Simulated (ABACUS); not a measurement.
Band-structure run, with input and output: HfS2 (part 2 of 2)

The same run, continued: HfS2 (P-3m1, 3 atoms in the cell); Kohn-Sham DFT of a periodic cell, PBE, PseudoDojo NC SR 0.5 PBE standard, no spin polarisation (ABACUS 3.10.1); cutoff 1360.57 eV, 7×7×5 k-mesh, fermi-dirac of 0.05 eV. The structure derives from a Materials Project entry.

Geometry of the input (Å; fractional positions):
```
3.6397  0.0000  0.0000
-1.8198  3.1520  0.0000
0.0000  0.0000  6.0556
Hf 0.0000  0.0000  0.0000
S  0.3333  0.6667  0.2360
S  0.6667  0.3333  0.7640
```

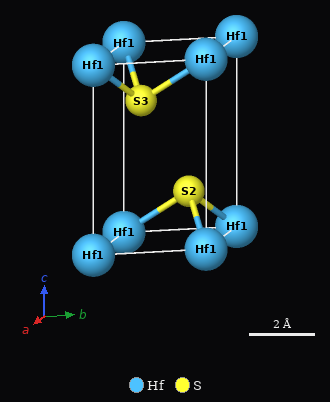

**Figure 1.** The structure as given in the input (ball-and-stick view of the cell of the calculation, seen slightly off an axis; atoms are numbered from 1 in the order of the input).

What the program printed, continued
```
Find the coordinate range of the input atom(unit:lat0).
                                  min_tau = [ -21.8, -12.6, -12.1 ]
                                  max_tau = [ 23.7, 14.7, 16.7 ]
                                BoxNumber = [ 9, 9, 5 ]

 SETUP EXTENDED REAL SPACE GRID FOR GRID INTEGRATION
                          real space grid = [ 45, 45, 75 ]
                 big cell numbers in grid = [ 9, 9, 15 ]
             meshcell numbers in big cell = [ 5, 5, 5 ]
                        extended fft grid = [ 13, 13, 11 ]
                dimension of extened grid = [ 36, 36, 38 ]
                            UnitCellTotal = 75
              Atom number in sub-FFT-grid = 3
    Local orbitals number in sub-FFT-grid = 93
                                ParaV.nnr = 70377
                                 init_chg = atomic

 LCAO ALGORITHM --------------- ION=   1  ELEC=   1--------------------------------

 Density error is 0.0980411684826
----------------------------------------------------------
     Energy           Rydberg                 eV
----------------------------------------------------------
 E_KohnSham     -157.1168198307      -2137.6840013363
 E_Harris       -158.2296601770      -2152.8249710106
 E_Fermi        0.5164161189         7.0262017560
----------------------------------------------------------

 LCAO ALGORITHM --------------- ION=   1  ELEC=   2--------------------------------

 Density error is 0.044865503881
----------------------------------------------------------
     Energy           Rydberg                 eV
----------------------------------------------------------
 E_KohnSham     -157.1601199190      -2138.2731292613
 E_Harris       -155.4902946879      -2115.5539914545
 E_Fermi        0.5375115505         7.3132198277
----------------------------------------------------------

 LCAO ALGORITHM --------------- ION=   1  ELEC=   3--------------------------------

 Density error is 0.0184044626467
----------------------------------------------------------
     Energy           Rydberg                 eV
----------------------------------------------------------
 E_KohnSham     -157.1785808000      -2138.5243024334
 E_Harris       -157.7934614832      -2146.8901833149
 E_Fermi        0.5366170984         7.3010501821
----------------------------------------------------------

 LCAO ALGORITHM --------------- ION=   1  ELEC=   4--------------------------------

 Density error is 0.00673058502109
----------------------------------------------------------
     Energy           Rydberg                 eV
----------------------------------------------------------
 E_KohnSham     -157.1809935377      -2138.5571294139
 E_Harris       -156.8538815821      -2134.1065429339
 E_Fermi        0.5373490461         7.3110088421
----------------------------------------------------------

 LCAO ALGORITHM --------------- ION=   1  ELEC=   5--------------------------------

 Density error is 0.000522486798288
----------------------------------------------------------
     Energy           Rydberg                 eV
----------------------------------------------------------
 E_KohnSham     -157.1813015653      -2138.5613203450
 E_Harris       -157.1590922408      -2138.2591469831
 E_Fermi        0.5382008468         7.3225981843
----------------------------------------------------------

 LCAO ALGORITHM --------------- ION=   1  ELEC=   6--------------------------------

 Density error is 0.000184870214898
----------------------------------------------------------
     Energy           Rydberg                 eV
----------------------------------------------------------
 E_KohnSham     -157.1813037942      -2138.5613506702
 E_Harris       -157.1839206705      -2138.5969550982
 E_Fermi        0.5383166912         7.3241743284
----------------------------------------------------------

 LCAO ALGORITHM --------------- ION=   1  ELEC=   7--------------------------------

 Density error is 4.36570096034e-05
----------------------------------------------------------
     Energy           Rydberg                 eV
----------------------------------------------------------
 E_KohnSham     -157.1813038436      -2138.5613513422
 E_Harris       -157.1828395868      -2138.5822462006
 E_Fermi        0.5383795712         7.3250298547
----------------------------------------------------------

 LCAO ALGORITHM --------------- ION=   1  ELEC=   8--------------------------------

 Density error is 4.34002792413e-06
----------------------------------------------------------
     Energy           Rydberg                 eV
----------------------------------------------------------
 E_KohnSham     -157.1813038539      -2138.5613514818
 E_Harris       -157.1812729476      -2138.5609309802
 E_Fermi        0.5383795962         7.3250301950
----------------------------------------------------------

 LCAO ALGORITHM --------------- ION=   1  ELEC=   9--------------------------------

 Density error is 4.25997525684e-07
----------------------------------------------------------
     Energy           Rydberg                 eV
----------------------------------------------------------
 E_KohnSham     -157.1813038538      -2138.5613514812
 E_Harris       -157.1813119977      -2138.5614622847
 E_Fermi        0.5383817552         7.3250595701
----------------------------------------------------------

 LCAO ALGORITHM --------------- ION=   1  ELEC=  10--------------------------------

 Density error is 1.1204683625e-07
----------------------------------------------------------
     Energy           Rydberg                 eV
----------------------------------------------------------
 E_KohnSham     -157.1813038538      -2138.5613514811
 E_Harris       -157.1813020808      -2138.5613273580
 E_Fermi        0.5383819124         7.3250617093
----------------------------------------------------------

 LCAO ALGORITHM --------------- ION=   1  ELEC=  11--------------------------------

 Density error is 1.04996183066e-08
----------------------------------------------------------
     Energy           Rydberg                 eV
----------------------------------------------------------
 E_KohnSham     -157.1813038538      -2138.5613514811
 E_KS(sigma->0) -157.1813038359      -2138.5613512371
 E_Harris       -157.1813038864      -2138.5613519240
 E_band         -16.3620961260       -222.6177385378
 E_one_elec     -59.9699940674       -815.9336283433
 E_Hartree      37.0191810708        503.6717978562
 E_xc           -41.1137504059       -559.3812716697
 E_Ewald        -93.1167404154       -1266.9182488363
 E_entropy(-TS) -0.0000000359        -0.0000004880
 E_descf        0.0000000000         0.0000000000
 E_exx          0.0000000000         0.0000000000
 E_Fermi        0.5383818963         7.3250614895
----------------------------------------------------------

 charge density convergence is achieved
 final etot is -2138.5613515 eV
 EFERMI = 7.3250614895 eV
The vacuum level is 12.559240374 eV

 STATE ENERGY(eV) AND OCCUPATIONS    NSPIN == 1
 1/32 kpoint (Cartesian) = 0.0000 0.0000 0.0000 (1960 pws)
       1       -55.3154     0.00816327
       2       -23.9570     0.00816327
       3       -23.8460     0.00816327
       4       -23.8460     0.00816327
       5       -6.27266     0.00816327
       6       -4.61855     0.00816327
       7        2.18434     0.00816327
       8        3.96657     0.00816327
       9        3.96657     0.00816327
      10        6.66388     0.00816325
      11        6.68027     0.00816324
      12        6.68027     0.00816324
      13        8.74858    3.52615e-15
      14        8.74858    3.52615e-15
      15        9.43049    4.21025e-21
      16        12.2927    5.80574e-46
      17        12.3047    4.56404e-46
      18        12.3047    4.56404e-46
      19        12.6248    7.55985e-49
      20        16.3171    6.42810e-81
      21        16.3171    6.42810e-81
      22        18.4932        0.00000

 2/32 kpoint (Cartesian) = -0.039250 0.022661 0.0000 (1948 pws)
       1       -55.3142      0.0489796
       2       -23.9500      0.0489796
       3       -23.8822      0.0489796
       4       -23.8541      0.0489796
       5       -6.04184      0.0489796
       6       -4.65649      0.0489796
       7        2.46107      0.0489796
       8        3.71363      0.0489796
       9        4.08604      0.0489796
      10        5.43653      0.0489796
      11        6.19594      0.0489796
      12        6.71219      0.0489794
      13        8.71542    4.10681e-14
      14        9.35572    1.12699e-19
      15        9.78043    2.30640e-23
      16        11.8098    5.45052e-41
      17        12.2644    6.12422e-45
      18        13.2191    3.12721e-53
      19        14.0102    4.20490e-60
      20        16.0759    4.79554e-78
      21        17.0798    9.14765e-87
      22        17.3439        0.00000

 3/32 kpoint (Cartesian) = -0.078500 0.045322 0.0000 (1942 pws)
       1       -55.3116      0.0489796
       2       -23.9630      0.0489796
       3       -23.9337      0.0489796
       4       -23.8724      0.0489796
       5       -5.48203      0.0489796
       6       -4.72731      0.0489796
       7        2.91478      0.0489796
       8        3.54603      0.0489796
       9        3.85456      0.0489796
      10        4.27851      0.0489796
      11        5.63637      0.0489796
      12        6.12862      0.0489796
      13        8.33473    8.31974e-11
      14        10.1748    8.65503e-27
      15        10.4513    3.43546e-29
      16        12.4319    2.15112e-46
      17        12.5782    1.15333e-47
      18        14.2093    7.83657e-62
      19        14.8248    3.53147e-67
      20        15.7023    8.43236e-75
      21        16.9369    1.59602e-85
      22        17.7878        0.00000

 4/32 kpoint (Cartesian) = -0.11775 0.067983 0.0000 (1935 pws)
       1       -55.3095      0.0489796
       2       -24.0259      0.0489796
       3       -23.9213      0.0489796
       4       -23.8869      0.0489796
       5       -5.07280      0.0489796
       6       -4.65774      0.0489796
       7        2.10316      0.0489796
       8        3.78541      0.0489796
       9        4.21243      0.0489796
      10        4.29176      0.0489796
      11        5.17806      0.0489796
      12        5.48813      0.0489796
      13        8.08493    1.22984e-08
      14        10.7050    2.14826e-31
      15        10.8310    1.73045e-32
      16        12.8515    4.87222e-50
      17        13.0984    3.49170e-52
      18        13.8555    9.27310e-59
      19        14.4301    9.46611e-64
      20        16.4405    3.26989e-81
      21        16.4963    1.07131e-81
      22        17.4204        0.00000

 5/32 kpoint (Cartesian) = -0.039250 0.067983 0.0000 (1943 pws)
       1       -55.3123      0.0489796
       2       -23.9388      0.0489796
       3       -23.9351      0.0489796
       4       -23.8725      0.0489796
       5       -5.64008      0.0489796
       6       -4.71481      0.0489796
       7        2.94280      0.0489796
       8        3.50787      0.0489796
       9        3.99321      0.0489796
      10        4.50250      0.0489796
      11        5.38098      0.0489796
      12        6.43808      0.0489796
      13        8.99955    1.39840e-16
      14        9.40811    3.95274e-20
      15        10.4957    1.41231e-29
      16        11.8093    5.50320e-41
      17        12.4959    5.97512e-47
      18        14.6426    1.35214e-65
      19        15.3303    1.43689e-71
      20        15.5249    2.93047e-73
      21        16.3938    8.31819e-81
      22        17.5594        0.00000

 6/32 kpoint (Cartesian) = -0.078500 0.090644 0.0000 (1940 pws)
       1       -55.3100      0.0979592
       2       -23.9963      0.0979592
       3       -23.9246      0.0979592
       4       -23.8992      0.0979592
       5       -5.10004      0.0979592
       6       -4.75095      0.0979592
       7        2.69470      0.0979592
       8        3.51324      0.0979592
       9        3.93297      0.0979592
      10        4.28785      0.0979592
      11        4.88798      0.0979592
      12        5.69118      0.0979592
      13        8.83784    7.09980e-15
      14        10.0753    1.26780e-25
      15        10.9087    7.31430e-33
      16        11.9675    4.65032e-42
      17        13.5059    2.01809e-55
      18        14.2948    2.83629e-62
      19        15.1283    1.63203e-69
      20        15.8791    4.92035e-76
      21        16.5738    4.54586e-82
      22        17.3753        0.00000

[... levels at 26 further k points ...]

 correction force for each atom along direction 1 is -6.18718e-15
 correction force for each atom along direction 2 is 4.37150e-15
 correction force for each atom along direction 3 is 1.99343e-14
------------------------------------------------------------------------------------------
 TOTAL-FORCE (eV/Angstrom)
------------------------------------------------------------------------------------------
                       Hf1         0.0000000000         0.0000000000         0.0000000000
                        S1         0.0000000000         0.0000000000         0.2579624577
                        S2         0.0000000000         0.0000000000        -0.2579624577
------------------------------------------------------------------------------------------

----------------------------------------------------------------
 TOTAL-STRESS (KBAR)
----------------------------------------------------------------
        17.0454151196         0.0000000000         0.0000000000
         0.0000000000        17.0454151199         0.0000000000
        -0.0000000000         0.0000000000        25.9324714046
----------------------------------------------------------------
 TOTAL-PRESSURE: 20.007767 KBAR

 --------------------------------------------
 !FINAL_ETOT_IS -2138.5613514810502238 eV
 --------------------------------------------
```

Standard output
```
ABACUS v3.10.1

               Atomic-orbital Based Ab-initio Computation at UStc

%%%%%%%%%%%%%%%%%%%%%%%%%%%%%%%%%%%%%%%%%%%%%%%%%%%%%%%%%%%%%%%%%%%%%%%%%%%%%%%%%%%%%%%%%%%%%%%%%%%%%%%%%
 Warning: the number of valence electrons in pseudopotential > 4 for Hf: [Xe] 4f14 5d2 6s2
 Pseudopotentials with additional electrons can yield (more) accurate outcomes, but may be less efficient.
 If you're confident that your chosen pseudopotential is appropriate, you can safely ignore this warning.
%%%%%%%%%%%%%%%%%%%%%%%%%%%%%%%%%%%%%%%%%%%%%%%%%%%%%%%%%%%%%%%%%%%%%%%%%%%%%%%%%%%%%%%%%%%%%%%%%%%%%%%%%

 UNIFORM GRID DIM        : 45 * 45 * 75
 UNIFORM GRID DIM(BIG)   : 9 * 9 * 15
 ---------------------------------------------------------
 Self-consistent calculations for electrons
 ---------------------------------------------------------
 SPIN    KPOINTS         PROCESSORS  THREADS     NBASE
 1       32              4           4           93
 ---------------------------------------------------------
 Use Systematically Improvable Atomic bases
 ---------------------------------------------------------
 ELEMENT ORBITALS        NBASE       NATOM       XC
 Hf      4s3p3d1f-8au    35          1
 S       3s3p2d1f-7au    29          2
 ---------------------------------------------------------
 Initial plane wave basis and FFT box
 ---------------------------------------------------------
 -------------------------------------------
 SELF-CONSISTENT :
 -------------------------------------------
 START CHARGE      : atomic
 ITER       ETOT/eV          EDIFF/eV         DRHO
 GE1     -2.13768400e+03   0.00000000e+00   9.8041e-02
 GE2     -2.13827313e+03  -5.89127925e-01   4.4866e-02
 GE3     -2.13852430e+03  -2.51173172e-01   1.8404e-02
 GE4     -2.13855713e+03  -3.28269805e-02   6.7306e-03
 GE5     -2.13856132e+03  -4.19093103e-03   5.2249e-04
 GE6     -2.13856135e+03  -3.03252739e-05   1.8487e-04
 GE7     -2.13856135e+03  -6.71919633e-07   4.3657e-05
 GE8     -2.13856135e+03  -1.39641384e-07   4.3400e-06
 GE9     -2.13856135e+03   5.80045793e-10   4.2600e-07
 GE10    -2.13856135e+03   1.63572914e-10   1.1205e-07
 GE11    -2.13856135e+03   1.00541271e-11   1.0500e-08
----------------------------------------------------------------
 TOTAL-STRESS (KBAR)
----------------------------------------------------------------
        17.0454151196         0.0000000000         0.0000000000
         0.0000000000        17.0454151199         0.0000000000
        -0.0000000000         0.0000000000        25.9324714046
----------------------------------------------------------------
 TOTAL-PRESSURE: 20.007767 KBAR
```

Results in brief

```tsv
quantity	value
outcome	converged
space group (tolerance 0.01 Å)	P-3m1 (164)
electrons treated	24
free energy	−2138.5614 eV
Fermi energy of the self-consistent step	7.325 eV
gap on the k-point mesh	1.23 eV
pressure	2.00 GPa
largest force (length of the vector)	0.258 eV/Å
hardware	4 threads of Intel Xeon (Sapphire Rapids), 16 GiB of memory available, shared host
```

Notes

Points of doubt noted for this run: home made orbitals. Spin–orbit coupling is left out, which matters for Hf.
